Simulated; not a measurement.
## Geometry relaxation of Ga₂O₃ (part 2 of 2)

Continued. System: Ga₂O₃ (10 atoms in the cell). Method: DFT PBEsol, scalar-relativistic, plane waves, PAW, no spin polarisation; cutoff 420 eV, 6×6×6 k-mesh, Gaussian smearing of 0.02 eV. The structure derives from an entry of the Crystallography Open Database.

Geometry of the input (Å; fractional positions):
```
2.4912  1.4383  4.4777
-2.4912  1.4383  4.4777
0.0000  -2.8766  4.4777
Ga 0.3554  0.3554  0.3554
Ga 0.1446  0.1446  0.1446
Ga 0.6446  0.6446  0.6446
Ga 0.8554  0.8554  0.8554
O  0.5549  0.9451  0.2500
O  0.2500  0.5549  0.9451
O  0.9451  0.2500  0.5549
O  0.4451  0.0549  0.7500
O  0.7500  0.4451  0.0549
O  0.0549  0.7500  0.4451
```

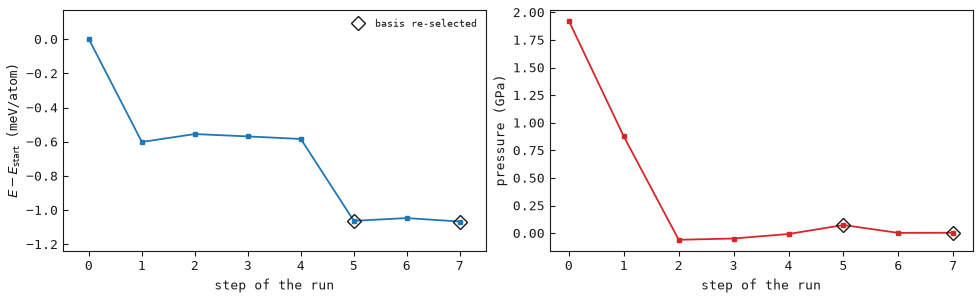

Fig. 1: Progress of the relaxation, step by step (the first geometry is step 0 here and step 1 in the log). The energy falls by 1.0 meV per atom in 5 geometry steps. Largest force component: 0.17 eV/Å at the start, under 0.0001 eV/Å at the end. Pressure: 1.92 GPa at the start and 0.00 GPa at the end. The largest moves relative to the cell, 0.011 Å, are those of O5, O6, O7, O8, O9 and O10. By element the largest moves are O 0.011 Å, Ga 0.004 Å. The volume changes by +0.8 %, with a 4.982 → 5.000 Å (+0.4 %), b 4.983 → 5.000 Å (+0.4 %), c 13.433 → 13.449 Å (+0.1 %). Among the contacts that change: Ga1–O10 1.921 → 1.931 Å. The space group stays R-3c (No. 167). The energy change given includes the shifts at the re-selections in mid-walk, which come without any move. A last SCF at the same geometry on a re-selected plane-wave basis shifts the energy by next to nothing (0.0 meV per atom). (Atoms are counted from 1 in the order of the input.)

```
basis re-selected at this cell: Δ(F+E_penalty+E_count) = -2.030e-4 eV, ΔP = +0.001 GPa vs the last step (what re-selecting the basis moved, of the pressure what is left beyond the Pulay correction that the steps carried, after the strain that the cell walked since its last selection, with what the two solves' SCF thresholds leave and, on support functions, any second-order correction that the steps lacked; it is no measure of the basis error at this ecutwfc). This SCF's stress stands 3.76e-3 GPa from its target on what of the cell is left free (relax.cell.stress_tol is 5.00e-2 GPa) and its largest allowed force component is 6.16e-5 eV/Å (relax.f_tol is 5.00e-3 eV/Å): within both
SCF converged after 4 iterations
Free energy (F): -18341.756087 eV
Harris-Foulkes:  -18341.756087 eV  (|F-HF|=2.55e-10)
Internal energy: -18341.756087 eV  (E = F + TS)
E sigma→0 (E₀):  -18341.756087 eV
Fermi energy:    10.342783 eV
--- Per-component energies (eV) ---
  E_band       = -5.556286
  E_kinetic    = 1518.891427
  E_local      = -8529.641581  (includes V_loc(G=0)·N_el)
  E_nonlocal   = 2029.025789
  E_hartree    = 3846.312140
  E_xc         = -705.554445
  E_vxc        = -788.042723  (∫ρ·V_xc dr)
  E_paw        = -8753.100530  (= ΣΔE_a)
  E_vpaw       = -1928.428302  (= ΣTr[D̂ρ^β])
  E_aug_tail   = 0.014500  (compensation charges beyond the density's cutoff)
  E_ewald      = -7751.367027
  E_core_change = 3.663639  (= ΣΔE_core)
  E_smearing   = -0.000000  (= −TS)
  E_closure    = 0.000000  (closes the sum)
  Σ components = -18341.756087   (vs F -18341.756087, Δ=0.00e0)
--- Forces (eV/Å), atoms counted from 1 ---
  atom   1  Ga     0.00000000    -0.00000000    -0.00000860
  atom   2  Ga     0.00000000    -0.00000000     0.00000860
  atom   3  Ga    -0.00000000     0.00000000     0.00000860
  atom   4  Ga    -0.00000000     0.00000000    -0.00000860
  atom   5  O      0.00006159     0.00000000     0.00000000
  atom   6  O     -0.00003080     0.00005334    -0.00000000
  atom   7  O     -0.00003080    -0.00005334     0.00000000
  atom   8  O     -0.00006159    -0.00000000    -0.00000000
  atom   9  O      0.00003080    -0.00005334     0.00000000
  atom  10  O      0.00003080     0.00005334    -0.00000000
  max |Σ_I F_I| component: 8.10e-18 eV/Å
--- Stress (GPa, compression-positive) ---
        0.003762      -0.000000      -0.000000
       -0.000000       0.003762       0.000000
       -0.000000       0.000000       0.003309
  P = ⅓ Tr σ = 0.0036 GPa (0.036 kbar)
--- Band table (eV; the first three rows and the last of 32) ---
  k-point 0: bands = ["-9.9276", "-7.9078", "-7.9078", "-7.8734", "-7.8539", "-7.8539", "-3.6928", "-3.6928", "-3.6008", "-3.6008", "-3.5293", "-3.5004", "-3.4536", "-3.4536", "-3.4158", "-3.4158", "-3.3612", "-3.3612", "-3.2860", "-3.2844", "-3.2844", "-3.2792", "-3.0388", "-3.0388", "-2.4243", "-2.4243", "1.7394", "2.4062", "3.6811", "3.6811", "4.7004", "5.0186", "5.3599", "5.3599", "5.6620", "7.9754", "7.9754", "8.4528", "8.4528", "8.6551", "8.6732", "8.6732", "8.7374", "8.7374", "11.6910", "15.5747", "15.6579", "17.7576", "19.0137", "19.0137", "19.1975", "19.7656", "19.9717", "19.9717"]
  k-point 1: bands = ["-9.8011", "-8.0380", "-7.9199", "-7.9138", "-7.8658", "-7.8406", "-3.6781", "-3.6752", "-3.5985", "-3.5929", "-3.5296", "-3.5012", "-3.4466", "-3.4447", "-3.4285", "-3.4222", "-3.3727", "-3.3656", "-3.2995", "-3.2850", "-3.2823", "-3.2243", "-3.0738", "-3.0352", "-2.5417", "-2.4629", "1.9029", "2.3719", "3.2979", "4.1883", "4.3681", "5.1732", "5.6265", "5.9924", "6.2697", "7.2102", "7.8545", "7.9597", "8.2205", "8.4296", "8.4597", "8.5423", "8.8046", "8.9173", "12.5474", "15.4752", "16.0257", "17.3944", "18.1440", "18.7381", "19.7230", "19.7749", "20.4630", "20.5890"]
  k-point 2: bands = ["-9.4465", "-8.4217", "-7.9527", "-7.9397", "-7.8761", "-7.8558", "-3.6520", "-3.6299", "-3.5815", "-3.5754", "-3.5280", "-3.5093", "-3.4649", "-3.4600", "-3.4253", "-3.4224", "-3.3826", "-3.3682", "-3.3247", "-3.2880", "-3.2793", "-3.1774", "-3.0597", "-3.0099", "-2.7544", "-2.5967", "2.2088", "2.7096", "2.7772", "4.2641", "4.9481", "5.6480", "5.7463", "6.4309", "6.8174", "6.9667", "7.2879", "7.3402", "7.9889", "8.0301", "8.2595", "8.3407", "8.7972", "8.9349", "14.0313", "15.3496", "16.0087", "16.6180", "18.0598", "18.3606", "19.6193", "20.1969", "20.4439", "20.8338"]
  k-point 31: bands = ["-9.0323", "-9.0323", "-7.8837", "-7.8837", "-7.8837", "-7.8837", "-3.6071", "-3.6071", "-3.6071", "-3.6071", "-3.5915", "-3.5915", "-3.4662", "-3.4662", "-3.4662", "-3.4662", "-3.2983", "-3.2983", "-3.2983", "-3.2983", "-3.2204", "-3.2204", "-2.8257", "-2.8257", "-2.8257", "-2.8257", "2.7294", "2.7294", "4.5579", "4.5579", "5.0430", "5.0430", "5.0430", "5.0430", "6.4792", "6.4792", "7.4962", "7.4962", "7.4962", "7.4962", "8.6897", "8.6897", "8.6897", "8.6897", "14.7528", "14.7528", "16.7425", "16.7425", "18.2922", "18.2922", "20.3886", "20.3886", "20.3886", "20.3886"]
--- Relaxed structure (6 steps of the walk, 6 accepted, 2 SCFs on fresh bases) ---
  F+E_penalty+E_count = -18341.75608727 eV   max|allowed force component| = 6.159e-5 eV/Å   (the final SCF, on the basis selected at the relaxed cell)
  cell:  # Å, volume = 97.0703 Å³
    - [2.500169390676844, 1.4434734707269385, 4.482877410775379]
    - [-2.500169390676844, 1.4434734707269385, 4.482877410775379]
    - [-5.062596127554012e-34, -2.886946941453877, 4.482877410775379]
  atoms:
    - { symbol: Ga, position: [0.35570278016652385, 0.35570278016652385, 0.35570278016652385] }
    - { symbol: Ga, position: [0.14429721983347615, 0.14429721983347615, 0.14429721983347615] }
    - { symbol: Ga, position: [0.644297219833476, 0.644297219833476, 0.644297219833476] }
    - { symbol: Ga, position: [0.8557027801665241, 0.8557027801665241, 0.8557027801665241] }
    - { symbol: O, position: [0.5527841071747515, 0.9472158928252485, 0.25000000000000006] }
    - { symbol: O, position: [0.25, 0.5527841071747515, 0.9472158928252487] }
    - { symbol: O, position: [0.9472158928252485, 0.25, 0.5527841071747516] }
    - { symbol: O, position: [0.44721589282524854, 0.052784107174751516, 0.75] }
    - { symbol: O, position: [0.7500000000000002, 0.44721589282524854, 0.052784107174751516] }
    - { symbol: O, position: [0.052784107174751516, 0.75, 0.44721589282524854] }
```

Trajectory as extended XYZ (Å, eV, eV/Å), 8 frames, from step=1 to step=8
```
10
Lattice="2.4912 1.4383 4.4777 -2.4912 1.4383 4.4777 0.0000 -2.8766 4.4777" Properties=species:S:1:pos:R:3:forces:R:3 step=1 energy=-18341.74542 pressure_GPa=1.92
Ga    0.0000    0.0000    4.7741    0.0000   0.0000  -0.0143
Ga    0.0000    0.0000    1.9424    0.0000   0.0000   0.0143
Ga    0.0000    0.0000    8.6589    0.0000   0.0000   0.0143
Ga    0.0000    0.0000   11.4906    0.0000   0.0000  -0.0143
O    -0.9721    1.4383    7.8359   -0.1719   0.0000   0.0000
O    -0.7596   -1.5610    7.8359    0.0860  -0.1489   0.0000
O     1.7317    0.1227    7.8359    0.0860   0.1489   0.0000
O     0.9721   -1.4383    5.5971    0.1719   0.0000   0.0000
O     0.7596    1.5610    5.5971   -0.0860   0.1489   0.0000
O    -1.7317   -0.1227    5.5971   -0.0860  -0.1489   0.0000
10
Lattice="2.4952 1.4406 4.4828 -2.4952 1.4406 4.4828 0.0000 -2.8813 4.4828" Properties=species:S:1:pos:R:3:forces:R:3 step=2 energy=-18341.75143 pressure_GPa=0.88
Ga    0.0000    0.0000    4.7852    0.0000   0.0000  -0.0427
Ga    0.0000    0.0000    1.9390    0.0000   0.0000   0.0427
Ga    0.0000    0.0000    8.6632    0.0000   0.0000   0.0427
Ga    0.0000    0.0000   11.5093    0.0000   0.0000  -0.0427
O    -0.9814    1.4406    7.8449   -0.0542   0.0000   0.0000
O    -0.7569   -1.5702    7.8449    0.0271  -0.0469   0.0000
O     1.7383    0.1296    7.8449    0.0271   0.0469   0.0000
O     0.9814   -1.4406    5.6035    0.0542   0.0000   0.0000
O     0.7569    1.5702    5.6035   -0.0271   0.0469   0.0000
O    -1.7383   -0.1296    5.6035   -0.0271  -0.0469   0.0000
10
Lattice="2.5010 1.4440 4.4789 -2.5010 1.4440 4.4789 0.0000 -2.8880 4.4789" Properties=species:S:1:pos:R:3:forces:R:3 step=3 energy=-18341.75097 pressure_GPa=-0.06
Ga    0.0000    0.0000    4.7820    0.0000   0.0000  -0.0265
Ga    0.0000    0.0000    1.9363    0.0000   0.0000   0.0265
Ga    0.0000    0.0000    8.6545    0.0000   0.0000   0.0265
Ga    0.0000    0.0000   11.5003    0.0000   0.0000  -0.0265
O    -0.9859    1.4440    7.8380   -0.0177   0.0000   0.0000
O    -0.7576   -1.5758    7.8380    0.0089  -0.0153   0.0000
O     1.7434    0.1318    7.8380    0.0089   0.0153   0.0000
O     0.9859   -1.4440    5.5986    0.0177   0.0000   0.0000
O     0.7576    1.5758    5.5986   -0.0089   0.0153   0.0000
O    -1.7434   -0.1318    5.5986   -0.0089  -0.0153   0.0000
10
Lattice="2.5000 1.4434 4.4830 -2.5000 1.4434 4.4830 0.0000 -2.8867 4.4830" Properties=species:S:1:pos:R:3:forces:R:3 step=4 energy=-18341.75110 pressure_GPa=-0.05
Ga    0.0000    0.0000    4.7853    0.0000   0.0000  -0.0180
Ga    0.0000    0.0000    1.9392    0.0000   0.0000   0.0180
Ga    0.0000    0.0000    8.6636    0.0000   0.0000   0.0180
Ga    0.0000    0.0000   11.5097    0.0000   0.0000  -0.0180
O    -0.9860    1.4434    7.8452   -0.0052   0.0000   0.0000
O    -0.7570   -1.5756    7.8452    0.0026  -0.0045   0.0000
O     1.7430    0.1322    7.8452    0.0026   0.0045   0.0000
O     0.9860   -1.4434    5.6037    0.0052   0.0000   0.0000
O     0.7570    1.5756    5.6037   -0.0026   0.0045   0.0000
O    -1.7430   -0.1322    5.6037   -0.0026  -0.0045   0.0000
10
Lattice="2.4999 1.4433 4.4826 -2.4999 1.4433 4.4826 0.0000 -2.8866 4.4826" Properties=species:S:1:pos:R:3:forces:R:3 step=5 energy=-18341.75125 pressure_GPa=-0.01
Ga    0.0000    0.0000    4.7833    0.0000   0.0000   0.0016
Ga    0.0000    0.0000    1.9406    0.0000   0.0000  -0.0016
Ga    0.0000    0.0000    8.6646    0.0000   0.0000  -0.0016
Ga    0.0000    0.0000   11.5072    0.0000   0.0000   0.0016
O    -0.9859    1.4433    7.8446   -0.0001   0.0000   0.0000
O    -0.7570   -1.5755    7.8446    0.0001  -0.0001   0.0000
O     1.7429    0.1322    7.8446    0.0001   0.0001   0.0000
O     0.9859   -1.4433    5.6033    0.0001   0.0000   0.0000
O     0.7570    1.5755    5.6033   -0.0001   0.0001   0.0000
O    -1.7429   -0.1322    5.6033   -0.0001  -0.0001   0.0000
10
Lattice="2.4999 1.4433 4.4826 -2.4999 1.4433 4.4826 0.0000 -2.8866 4.4826" Properties=species:S:1:pos:R:3:forces:R:3 step=6 energy=-18341.75605 pressure_GPa=0.07
Ga    0.0000    0.0000    4.7833    0.0000   0.0000   0.0012
Ga    0.0000    0.0000    1.9406    0.0000   0.0000  -0.0012
Ga    0.0000    0.0000    8.6646    0.0000   0.0000  -0.0012
Ga    0.0000    0.0000   11.5072    0.0000   0.0000   0.0012
O    -0.9859    1.4433    7.8446   -0.0007   0.0000   0.0000
O    -0.7570   -1.5755    7.8446    0.0004  -0.0006   0.0000
O     1.7429    0.1322    7.8446    0.0004   0.0006   0.0000
O     0.9859   -1.4433    5.6033    0.0007   0.0000   0.0000
O     0.7570    1.5755    5.6033   -0.0004   0.0006   0.0000
O    -1.7429   -0.1322    5.6033   -0.0004  -0.0006   0.0000
10
Lattice="2.5002 1.4435 4.4829 -2.5002 1.4435 4.4829 0.0000 -2.8869 4.4829" Properties=species:S:1:pos:R:3:forces:R:3 step=7 energy=-18341.75588 pressure_GPa=0.00
Ga    0.0000    0.0000    4.7837    0.0000   0.0000  -0.0001
Ga    0.0000    0.0000    1.9406    0.0000   0.0000   0.0001
Ga    0.0000    0.0000    8.6649    0.0000   0.0000   0.0001
Ga    0.0000    0.0000   11.5080    0.0000   0.0000  -0.0001
O    -0.9861    1.4435    7.8450    0.0001   0.0000   0.0000
O    -0.7570   -1.5758    7.8450    0.0000   0.0001   0.0000
O     1.7432    0.1323    7.8450    0.0000  -0.0001   0.0000
O     0.9861   -1.4435    5.6036   -0.0001   0.0000   0.0000
O     0.7570    1.5758    5.6036    0.0000  -0.0001   0.0000
O    -1.7432   -0.1323    5.6036    0.0000   0.0001   0.0000
10
Lattice="2.5002 1.4435 4.4829 -2.5002 1.4435 4.4829 0.0000 -2.8869 4.4829" Properties=species:S:1:pos:R:3:forces:R:3 step=8 energy=-18341.75609 pressure_GPa=0.00
Ga    0.0000    0.0000    4.7837    0.0000   0.0000   0.0000
Ga    0.0000    0.0000    1.9406    0.0000   0.0000   0.0000
Ga    0.0000    0.0000    8.6649    0.0000   0.0000   0.0000
Ga    0.0000    0.0000   11.5080    0.0000   0.0000   0.0000
O    -0.9861    1.4435    7.8450    0.0001   0.0000   0.0000
O    -0.7570   -1.5758    7.8450    0.0000   0.0001   0.0000
O     1.7432    0.1323    7.8450    0.0000  -0.0001   0.0000
O     0.9861   -1.4435    5.6036   -0.0001   0.0000   0.0000
O     0.7570    1.5758    5.6036    0.0000  -0.0001   0.0000
O    -1.7432   -0.1323    5.6036    0.0000   0.0001   0.0000
```

Results in brief

| quantity | value |
| --- | --- |
| outcome | converged |
| space group (tolerance 0.01 Å) | R-3c (167) |
| electrons treated | 88 |
| free energy | −18341.7561 eV |
| Fermi energy | 10.343 eV |
| gap on the k-point mesh | 2.70 eV |
| pressure | 0.00 GPa |
| final volume | 97.07 Å³ |
| largest force (length of the vector) at the end | under 0.001 eV/Å |
| final cell | a = 5.332 Å, b = 5.332 Å, c = 5.332 Å, α = 55.93°, β = 55.93°, γ = 55.93° |
| hardware | 2 threads of Arm Neoverse N1, 16 GiB of memory available, shared host |
| wall time | 74 s (CPU time 2.4 min) |
| peak memory | 0.47 GiB |
